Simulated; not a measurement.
**Run report: CdHgTe2, band-structure calculation (part 1 of 2)**

System: CdHgTe2 (slab, 8 atoms in the cell).
Method: DFT PBEsol, spin-orbit coupling, plane waves, PAW.

The structure derives from a Materials Project entry. It belongs to a series of runs on one base structure; here: bands of the relaxed slab with spin-orbit coupling. Figures and captions count atoms from 1; the log counts them from 0 in places.

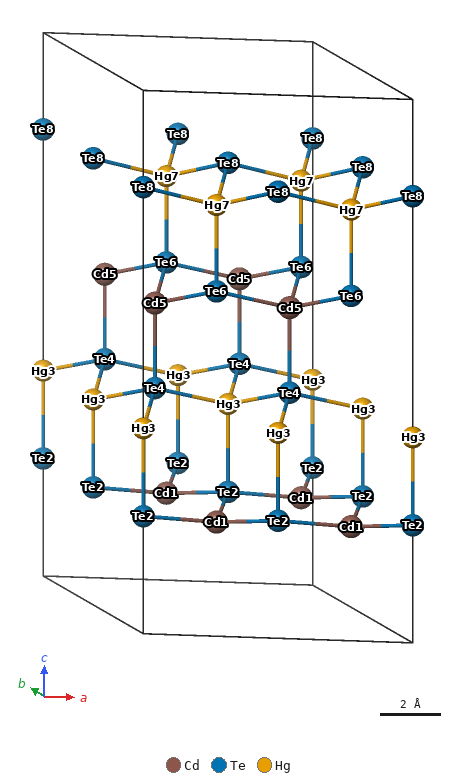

The structure (ball-and-stick view of the 2 × 2 repeat of the cell, with the vacuum cut short, seen slightly off an axis; atoms are numbered from 1 in the order of the input). An atom can appear more than once, as a periodic image.

## Input file
```yaml
crystal:
  lattice:
    - [4.5990166904, 0.0, 0.0]
    - [-2.2995083452, 3.9828652863, 0.0]
    - [0.0, 0.0, 27.1761475052]
  atoms:
    - { symbol: Cd, position: [0.6666666667, 0.3333333333, 0.2872392015] }
    - { symbol: Te, position: [0.0, 0.0, 0.3031241199] }
    - { symbol: Hg, position: [0.0, 0.0, 0.4152605692] }
    - { symbol: Te, position: [0.3333333333, 0.6666666667, 0.4439888118] }
    - { symbol: Cd, position: [0.3333333333, 0.6666666667, 0.5524248766] }
    - { symbol: Te, position: [0.6666666667, 0.3333333333, 0.5817156146] }
    - { symbol: Hg, position: [0.6666666667, 0.3333333333, 0.6918870429] }
    - { symbol: Te, position: [0.0, 0.0, 0.7231219159] }
basis:
  ecutwfc: 420
kpoints:
  mp_grid: { grid: [9, 9, 1] }
  band_path:
    path:
      - [0.5, 0, 0]
      - [0, 0, 0]
      - [0.3333333333333, 0.3333333333333, 0]
      - [0.5, 0, 0]
    npoints: 12
hamiltonian:
  xc: pbesol
scf:
  occupations: { method: gaussian, width: 0.1 }
  n_extra_bands: 44
output:
  forces: true
  eigenvalues: true
  populations: true
  fatbands: true
  write_density: true
  write_potential: true
  elf: true
  volumetric_format: npy
magnetization:
  noncollinear: true
  spin_orbit: true
efield:
  axis: 3
  dipole_correction: true
  ramp_width: 0.04
```

Launched with:
```bash
dft run input.yaml --threads 4 --pin off --max-ram 9216MiB --backend cpu --events-out ev --progress --plain --runs-dir out
```

## The program's output
```
scf.n_extra_bands = 44 over 144 filled bands (N_el = 144.0): the run solves 188 bands
Engine: dft, aarch64-unknown-linux-gnu
Pseudopotentials: kind: paw_fr
Pseudopotential: Cd, paw_fr, valence charge 20, recommended cutoff 420 eV (normal), Cd.paw#standard-fr
Pseudopotential: Te, paw_fr, valence charge 16, recommended cutoff 420 eV (normal), Te.paw#standard-fr
Pseudopotential: Hg, paw_fr, valence charge 20, recommended cutoff 420 eV (normal), Hg.paw#standard-fr
Functional definition: PBEsol
  exchange = pbesol_x
  correlation = pbesol_c
non-collinear run that drives no moment, with spin-orbit: no starting moment large enough to seed its density (crystal.atoms[].spin), no starting occupations that ask for one, no magnetisation constraint and no magnetic field, so the semilocal B_xc is pinned to zero
Crystal: 8 atoms, lattice volume = 497.793 Å³
Basis set: ecut = 420 eV, 9757 PW (Γ), exchange–correlation on 64×64×384 points (8 copies of the dense FFT grid, shifted against one another)
Bands: 188, of which v1, the nominal top of the filled ones, is band 144 counted from 1 (143 counted from 0)
Symmetry: 6 space group operations + 6 with time reversal
Space group: P3m1 (ITA 156), of the structure as read, at distance tolerance 7.9e-5 Å
k-points: 12 of 81 (time reversal used)
Projection manifold: j_resolved (fully-relativistic pseudo-atomic orbitals)
Non-local potential: Cd, projectors of the file, l = 0: 3, l = 1: 4, l = 2: 4, l = 3: 2
Non-local potential: Te, projectors of the file, l = 0: 2, l = 1: 4, l = 2: 4, l = 3: 4
Non-local potential: Hg, projectors of the file, l = 0: 3, l = 1: 4, l = 2: 4, l = 3: 2
PAW form: soft (Blöchl's): semilocal exchange-correlation on the pseudo side does not see the compensation charge
PAW frozen core: Cd, regenerated for the run's functional, and the local potential with it (the file was generated under x = pbe(κ = 0.804, μ = 0.2195149727645171), c = pbe(β = 0.06672455060314922))
PAW frozen core: Te, regenerated for the run's functional, and the local potential with it (the file was generated under x = pbe(κ = 0.804, μ = 0.2195149727645171), c = pbe(β = 0.06672455060314922))
PAW frozen core: Hg, regenerated for the run's functional, and the local potential with it (the file was generated under x = pbe(κ = 0.804, μ = 0.2195149727645171), c = pbe(β = 0.06672455060314922))
PAW one-centre angular grid: Cd, 590 points (default); XC on 64 Gauss nodes
PAW one-centre angular grid: Te, 590 points (default); XC on 64 Gauss nodes
PAW one-centre angular grid: Hg, 590 points (default); XC on 64 Gauss nodes
Initial density: superposition of atomic densities (neutral atoms: chi_scale 0, normalization atom)
Initial wavefunctions: pseudopotential atomic-orbital guess
Functional: x = pbesol(κ = 0.804, μ = 0.12345679012345678), c = pbesol(β = 0.046)
SCF iter   1: F=—  HF=-71408.247261 eV  |F-HF|=—  |Δ(HF+E_count)|=         —  Δρ=1.97e-2  dr2=6.83e0  dr2_m=0.00e0 (ungated)  ethr=3.10e-3  |M|=0.00e0 ∫|m|=0.00e0 μB  |m|>n=0.0e0 m-floor=0.0e0 τ_xc=0.0e0  β_m=0.30  p=0.000 e·Å  D=7.74e-7 V/Å  ΔV_dip=-0.00 eV  dr2_dipole=3.50e0  V_vac-E_F(+/−)=4.81/4.81 eV  ⟨swp⟩=8.3  Hψ=11595  notcnv=0  defer=264
efield: sawtooth ramp at fractional position 0.9852 (placed from the atoms, in the widest stretch of the axis that holds none; the zero of the levels goes with the place), width 0.0400; the density the first Hamiltonian is built on has a dipole p = 0.000 e·Å; the dipole correction subtracts the counter field D = 7.74e-7 V/Å, which shifts the + side's vacuum level by -0.00 eV against the − side's; the planar-averaged density in the ramp window peaks in size at 3.7e-6 e/Å³
preconditioner: auto → Resta (q_TF=auto, 2.219 Å⁻¹)  ε∞=2.6  [insulator: Δε(μ)=0.272 eV  Ē_g=10.999 eV  σ=0.100 eV  W_gap=0.95  n_scr=96 (ndim 8)  ℏωp=14.1 eV  f_vac=0.461  D(μ)=0.04/eV (n_scr^D=0)  ε∞_Penn≈2.6  vacuum switching on, ρ_ref=8.8e-3 e/Å³]
spin=Noncollinear: Resta preconditioning applied to the charge; magnetization (m_x, m_y, m_z) channels mix plain (no charge-response kernel on spin).
SCF iter   2: F=—  HF=-71409.508207 eV  |F-HF|=—  |Δ(HF+E_count)|=    1.26e0  Δρ=2.53e-2  dr2=1.65e2  dr2_m=0.00e0 (ungated)  ethr=3.10e-3  |M|=0.00e0 ∫|m|=0.00e0 μB  |m|>n=0.0e0 m-floor=0.0e0 τ_xc=0.0e0  β_m=0.10  p=-0.534 e·Å  D=-1.94e-1 V/Å  ΔV_dip=5.27 eV  dr2_dipole=1.48e2  V_vac-E_F(+/−)=6.87/1.60 eV  ⟨swp⟩=2.1  Hψ=2678  notcnv=0  defer=454  recentre
preconditioner: auto → LDOS  [metal: Δε(μ)=0.048 eV  Ē_g=11.070 eV  σ=0.100 eV  W_gap=0.25  n_scr=96 (ndim 8)  ℏωp=14.1 eV  f_vac=0.464  D(μ)=4.92/eV (n_scr^D=10)  β→1.0]
spin=Noncollinear: LDOS preconditioning applied to the charge; magnetization (m_x, m_y, m_z) channels mix plain (no charge-response kernel on spin).
SCF iter   3: F=—  HF=-71407.956685 eV  |F-HF|=—  |Δ(HF+E_count)|=    1.55e0  Δρ=1.71e-2  dr2=5.76e0  dr2_m=0.00e0 (ungated)  ethr=3.10e-3  |M|=0.00e0 ∫|m|=0.00e0 μB  |m|>n=0.0e0 m-floor=0.0e0 τ_xc=0.0e0  β_m=0.07  p=-0.016 e·Å  D=-5.92e-3 V/Å  ΔV_dip=0.16 eV  dr2_dipole=3.23e0  V_vac-E_F(+/−)=4.85/4.69 eV  ⟨swp⟩=2.0  Hψ=2671  notcnv=0  defer=291
SCF iter   4: F=—  HF=-71407.634395 eV  |F-HF|=—  |Δ(HF+E_count)|=   3.22e-1  Δρ=1.58e-2  dr2=4.45e0  dr2_m=0.00e0 (ungated)  ethr=3.10e-3  |M|=0.00e0 ∫|m|=0.00e0 μB  |m|>n=0.0e0 m-floor=0.0e0 τ_xc=0.0e0  β_m=0.13  p=-0.084 e·Å  D=-3.05e-2 V/Å  ΔV_dip=0.83 eV  dr2_dipole=2.34e0  V_vac-E_F(+/−)=5.02/4.19 eV  ⟨swp⟩=1.0  Hψ=2604  notcnv=0  defer=310
SCF iter   5: F=—  HF=-71407.116207 eV  |F-HF|=—  |Δ(HF+E_count)|=   5.18e-1  Δρ=1.13e-2  dr2=2.29e0  dr2_m=0.00e0 (ungated)  ethr=3.09e-3  |M|=0.00e0 ∫|m|=0.00e0 μB  |m|>n=0.0e0 m-floor=0.0e0 τ_xc=0.0e0  β_m=0.19  p=-0.174 e·Å  D=-6.31e-2 V/Å  ΔV_dip=1.72 eV  dr2_dipole=1.17e0  V_vac-E_F(+/−)=5.33/3.62 eV  ⟨swp⟩=2.0  Hψ=2530  notcnv=0  defer=339
SCF iter   6: F=—  HF=-71408.613066 eV  |F-HF|=—  |Δ(HF+E_count)|=    1.50e0  Δρ=2.17e-2  dr2=1.30e2  dr2_m=0.00e0 (ungated)  ethr=1.59e-3  |M|=0.00e0 ∫|m|=0.00e0 μB  |m|>n=0.0e0 m-floor=0.0e0 τ_xc=0.0e0  β_m=0.15  p=-0.502 e·Å  D=-1.82e-1 V/Å  ΔV_dip=4.96 eV  dr2_dipole=1.20e2  V_vac-E_F(+/−)=6.57/1.62 eV  ⟨swp⟩=2.8  Hψ=3256  notcnv=0  defer=450  recentre
SCF iter   7: F=—  HF=-71407.413102 eV  |F-HF|=—  |Δ(HF+E_count)|=    1.20e0  Δρ=1.45e-2  dr2=5.59e1  dr2_m=0.00e0 (ungated)  ethr=1.59e-3  |M|=0.00e0 ∫|m|=0.00e0 μB  |m|>n=0.0e0 m-floor=0.0e0 τ_xc=0.0e0  β_m=0.12  p=-0.428 e·Å  D=-1.56e-1 V/Å  ΔV_dip=4.23 eV  dr2_dipole=5.13e1  V_vac-E_F(+/−)=6.25/2.02 eV  ⟨swp⟩=2.0  Hψ=2648  notcnv=0  defer=428
SCF iter   8: F=—  HF=-71406.725994 eV  |F-HF|=—  |Δ(HF+E_count)|=   6.87e-1  Δρ=1.88e-3  dr2=3.89e-1  dr2_m=0.00e0 (ungated)  ethr=1.59e-3  |M|=0.00e0 ∫|m|=0.00e0 μB  |m|>n=0.0e0 m-floor=0.0e0 τ_xc=0.0e0  β_m=0.14  p=-0.311 e·Å  D=-1.13e-1 V/Å  ΔV_dip=3.08 eV  dr2_dipole=2.77e-1  V_vac-E_F(+/−)=5.68/2.60 eV  ⟨swp⟩=3.0  Hψ=3289  notcnv=0  defer=420
SCF iter   9: F=—  HF=-71406.718047 eV  |F-HF|=—  |Δ(HF+E_count)|=   7.95e-3  Δρ=1.52e-3  dr2=2.37e-1  dr2_m=0.00e0 (ungated)  ethr=2.70e-4  |M|=0.00e0 ∫|m|=0.00e0 μB  |m|>n=0.0e0 m-floor=0.0e0 τ_xc=0.0e0  β_m=0.35  p=-0.309 e·Å  D=-1.12e-1 V/Å  ΔV_dip=3.05 eV  dr2_dipole=1.70e-1  V_vac-E_F(+/−)=5.69/2.63 eV  ⟨swp⟩=1.1  Hψ=2286  notcnv=0  defer=424
SCF iter  10: F=—  HF=-71406.701042 eV  |F-HF|=—  |Δ(HF+E_count)|=   1.70e-2  Δρ=5.32e-4  dr2=1.06e-2  dr2_m=0.00e0 (ungated)  ethr=1.65e-4  |M|=0.00e0 ∫|m|=0.00e0 μB  |m|>n=0.0e0 m-floor=0.0e0 τ_xc=0.0e0  β_m=0.39  p=-0.295 e·Å  D=-1.07e-1 V/Å  ΔV_dip=2.91 eV  dr2_dipole=8.03e-3  V_vac-E_F(+/−)=5.71/2.79 eV  ⟨swp⟩=1.8  Hψ=1856  notcnv=0  defer=424
SCF iter  11: F=—  HF=-71406.700505 eV  |F-HF|=—  |Δ(HF+E_count)|=   5.36e-4  Δρ=2.24e-4  dr2=4.83e-4  dr2_m=0.00e0 (ungated)  ethr=7.35e-6  |M|=0.00e0 ∫|m|=0.00e0 μB  |m|>n=0.0e0 m-floor=0.0e0 τ_xc=0.0e0  β_m=0.45  p=-0.290 e·Å  D=-1.05e-1 V/Å  ΔV_dip=2.86 eV  dr2_dipole=1.07e-4  V_vac-E_F(+/−)=5.68/2.82 eV  ⟨swp⟩=1.4  Hψ=2614  notcnv=0  defer=421
SCF iter  12: F=—  HF=-71406.700534 eV  |F-HF|=—  |Δ(HF+E_count)|=   2.81e-5  Δρ=9.30e-5  dr2=1.44e-4  dr2_m=0.00e0 (ungated)  ethr=3.35e-7  |M|=0.00e0 ∫|m|=0.00e0 μB  |m|>n=0.0e0 m-floor=0.0e0 τ_xc=0.0e0  β_m=0.42  p=-0.288 e·Å  D=-1.05e-1 V/Å  ΔV_dip=2.85 eV  dr2_dipole=1.15e-4  V_vac-E_F(+/−)=5.68/2.83 eV  ⟨swp⟩=2.0  Hψ=2594  notcnv=0  defer=421
SCF iter  13: F=—  HF=-71406.700545 eV  |F-HF|=—  |Δ(HF+E_count)|=   1.13e-5  Δρ=5.21e-5  dr2=2.89e-4  dr2_m=0.00e0 (ungated)  ethr=9.97e-8  |M|=0.00e0 ∫|m|=0.00e0 μB  |m|>n=0.0e0 m-floor=0.0e0 τ_xc=0.0e0  β_m=0.41  p=-0.289 e·Å  D=-1.05e-1 V/Å  ΔV_dip=2.85 eV  dr2_dipole=2.36e-4  V_vac-E_F(+/−)=5.68/2.83 eV  ⟨swp⟩=2.0  Hψ=2590  notcnv=0  defer=421
SCF iter  14: F=—  HF=-71406.700543 eV  |F-HF|=—  |Δ(HF+E_count)|=   1.74e-6  Δρ=3.22e-5  dr2=2.03e-4  dr2_m=0.00e0 (ungated)  ethr=9.97e-8  |M|=0.00e0 ∫|m|=0.00e0 μB  |m|>n=0.0e0 m-floor=0.0e0 τ_xc=0.0e0  β_m=0.43  p=-0.289 e·Å  D=-1.05e-1 V/Å  ΔV_dip=2.85 eV  dr2_dipole=1.92e-4  V_vac-E_F(+/−)=5.68/2.83 eV  ⟨swp⟩=1.9  Hψ=1874  notcnv=0  defer=421
SCF iter  15: F=—  HF=-71406.700536 eV  |F-HF|=—  |Δ(HF+E_count)|=   6.66e-6  Δρ=2.42e-5  dr2=1.31e-4  dr2_m=0.00e0 (ungated)  ethr=9.97e-8  |M|=0.00e0 ∫|m|=0.00e0 μB  |m|>n=0.0e0 m-floor=0.0e0 τ_xc=0.0e0  β_m=0.45  p=-0.289 e·Å  D=-1.05e-1 V/Å  ΔV_dip=2.86 eV  dr2_dipole=1.23e-4  V_vac-E_F(+/−)=5.68/2.82 eV  ⟨swp⟩=1.0  Hψ=1809  notcnv=0  defer=421
SCF iter  16: F=—  HF=-71406.700524 eV  |F-HF|=—  |Δ(HF+E_count)|=   1.19e-5  Δρ=1.02e-5  dr2=8.38e-7  dr2_m=0.00e0 (ungated)  ethr=9.07e-8  |M|=0.00e0 ∫|m|=0.00e0 μB  |m|>n=0.0e0 m-floor=0.0e0 τ_xc=0.0e0  β_m=0.48  p=-0.290 e·Å  D=-1.06e-1 V/Å  ΔV_dip=2.87 eV  dr2_dipole=9.75e-9  V_vac-E_F(+/−)=5.69/2.82 eV  ⟨swp⟩=1.7  Hψ=1828  notcnv=0  defer=421
SCF iter  17: F=—  HF=-71406.700868 eV  |F-HF|=—  |Δ(HF+E_count)|=   3.43e-4  Δρ=3.63e-6  dr2=1.14e-7  dr2_m=0.00e0 (ungated)  ethr=5.82e-10  |M|=0.00e0 ∫|m|=0.00e0 μB  |m|>n=0.0e0 m-floor=0.0e0 τ_xc=0.0e0  β_m=0.48  p=-0.290 e·Å  D=-1.06e-1 V/Å  ΔV_dip=2.87 eV  dr2_dipole=4.83e-9  V_vac-E_F(+/−)=5.69/2.82 eV  ⟨swp⟩=2.0  Hψ=2624  notcnv=0  defer=421
SCF iter  18: F=-71406.700868 eV  HF=-71406.700868 eV  |F-HF|=2.15e-8  |Δ(HF+E_count)|=   1.43e-8  Δρ=1.49e-6  dr2=3.46e-8  dr2_m=0.00e0 (ungated)  ethr=6.94e-11  |M|=0.00e0 ∫|m|=0.00e0 μB  |m|>n=0.0e0 m-floor=0.0e0 τ_xc=0.0e0  p=-0.290 e·Å  D=-1.06e-1 V/Å  ΔV_dip=2.87 eV  dr2_dipole=3.17e-9  V_vac-E_F(+/−)=5.69/2.82 eV  ⟨swp⟩=22.8  Hψ=18831  notcnv=0
SCF 1 converged in 18 iterations: F = -71406.700868 eV  dr2 = 3.46e-8
  greatest PAW one-centre occupation: 1.000 electrons in one spin orbital (limit 2), on the Cd atom at site 0 (counted from 0), in its partial waves of l = 0
```

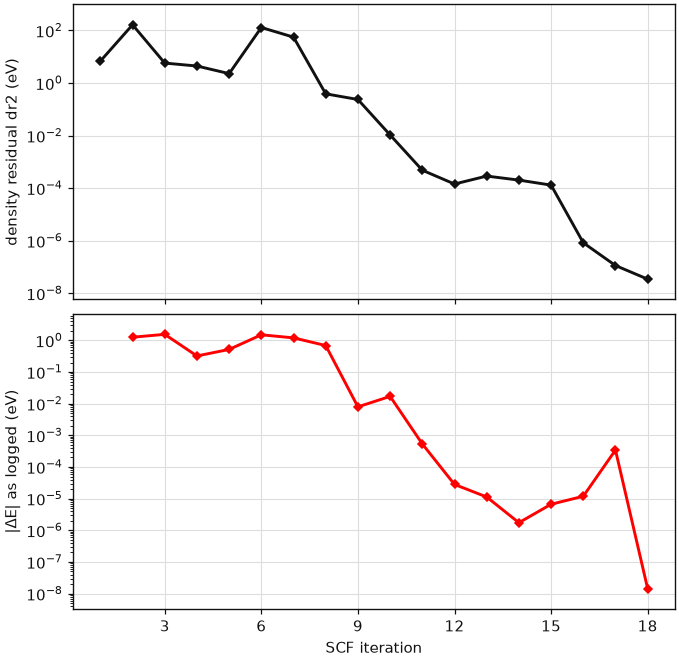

Convergence of the self-consistent field: density residual dr2 and size of the energy change against the SCF iteration. The residual falls unevenly and jumps up by a factor of two or more 3 times on the way down.

```
NSCF: frozen V_eff on 37 k-points
efield: sawtooth ramp at fractional position 0.9852 (kept from the solve that this one continues, or follows in the run), width 0.0400; the density the first Hamiltonian is built on has a dipole p = -0.290 e·Å; the dipole correction subtracts the counter field D = -1.06e-1 V/Å, which shifts the + side's vacuum level by +2.87 eV against the − side's; the planar-averaged density in the ramp window peaks in size at 3.8e-6 e/Å³
WARN: The output density's exchange-correlation potential varies sharply where the density is thin. Do not read a vacuum level from v_tot or v_xc, or from such a field of the output density. On a cell that repeats whose density bears no net charge and no dipole along the vacuum's axis use v_es (v_loc + v_h of the components); under efield.dipole_correction with no amplitude use v_es + v_field, which holds any external_charges[].barrier, or the levels of the report's work_function block, which leave it out; under a non-zero efield.amplitude the vacuum is tilted and has no level; on a cell that repeats and bears such a dipole with no correction it is tilted too, and efield.dipole_correction with no amplitude gives each side of its ramp a level where efield: is served; in a cell that repeats whose density bears a net charge (total_charge, or a fill off its count) it is curved and has none; of a slab under crystal.periodic whose density bears no net charge use v_es, which has a level on each side, short of where the two are joined; of another it falls or rises all the way out and has none; of a slab beside external_charges read slab_vacuum_level instead, which it has where they leave it neutral. The grid or the basis barely resolves most such structure, and the values can differ between equally converged runs; as a rule a tighter scf.convergence.dr2_threshold does not remove it. Where the density itself ripples (under the LDA too) a higher basis.ecutwfc lessens it. The files hold the spikes' plane waves up to the density's cutoff. Files: v_tot_of_output_density and the like, and their columns of v_z.tsv (output.write_potential); v_xc_of_output_density and the like, and their columns of v_comp_z.tsv (output.write_potential_components). Measured: with its Gaussian average of σ = 0.25 Å subtracted twice, the exchange-correlation potential is over 0.1 eV at 79 of the grid points where the equally averaged density (valence and model cores) is under 1e-3 e/Å³, and 0.194 eV at the most among them, at an averaged density of 1.2e-8 e/Å³. See output.write_potential in the manual, Limitations
SCF converged after 18 iterations
Magnetization: |M| = 0.0000 μB,  M = (+0.0000, +0.0000, +0.0000) μB
Absolute magnetization: 0.0000 μB (∫|m|)
  site 0: m = (+0.0000, +0.0000, +0.0000) μB, |m| = 0.0000 μB  (R = 1.11 Å)
  site 1: m = (+0.0000, +0.0000, +0.0000) μB, |m| = 0.0000 μB  (R = 1.11 Å)
  site 2: m = (+0.0000, +0.0000, +0.0000) μB, |m| = 0.0000 μB  (R = 1.14 Å)
  site 3: m = (+0.0000, +0.0000, +0.0000) μB, |m| = 0.0000 μB  (R = 1.14 Å)
  site 4: m = (+0.0000, +0.0000, +0.0000) μB, |m| = 0.0000 μB  (R = 1.14 Å)
  site 5: m = (+0.0000, +0.0000, +0.0000) μB, |m| = 0.0000 μB  (R = 1.14 Å)
  site 6: m = (+0.0000, +0.0000, +0.0000) μB, |m| = 0.0000 μB  (R = 1.15 Å)
  site 7: m = (+0.0000, +0.0000, +0.0000) μB, |m| = 0.0000 μB  (R = 1.15 Å)
Free energy (F): -71406.700868 eV
Harris-Foulkes:  -71406.700868 eV  (|F-HF|=2.15e-8)
Internal energy: -71406.696861 eV  (E = F + TS)
E sigma→0 (E₀):  -71406.698864 eV
Entropy (-TS):   -0.004007 eV (-0.501 meV/atom)
Fermi energy:    2.707148 eV
Dipole field:    D = -0.105579 V/Å  (p = -0.290445 e·Å, saw-weighted, corrected)
Work function:   Φ+ = 5.6862 eV   Φ− = 2.8169 eV
Levels:          The Fermi level and band energies are counted from a zero that moves with the ramp; work functions are not
--- Per-component energies (eV) ---
  E_band       = -3995.452356
  E_kinetic    = 2942.555322
  E_local      = -120488.096384  (includes V_loc(G=0)·N_el)
  E_nonlocal   = -1039.218587
  E_hartree    = 59722.575974
  E_xc         = -1282.307470
  E_vxc        = -1381.849444  (∫ρ·V_xc dr)
  E_paw        = -46040.216176  (= ΣΔE_a)
  E_vpaw       = -3471.192978  (= ΣTr[D̂ρ^β])
  E_aug_tail   = 0.000990  (compensation charges beyond the density's cutoff)
  E_efield     = 0.015332  (sawtooth field / dipole correction)
  E_vefield    = -2.777048  (∫n·V_field dr)
  E_ewald      = 34775.122829
  E_core_change = 2.871310  (= ΣΔE_core)
  E_smearing   = -0.004007  (= −TS)
  E_closure    = -0.000000  (closes the sum)
  Σ components = -71406.700868   (vs F -71406.700868, Δ=0.00e0)
```

Timing: a run of the PBEsol single point with spin-orbit coupling behind this (8 atoms in its input) took 10 min of wall time on 4 threads of Arm Neoverse V2, with a peak memory of 6.7 GiB. The host was shared, and the program was a development build.
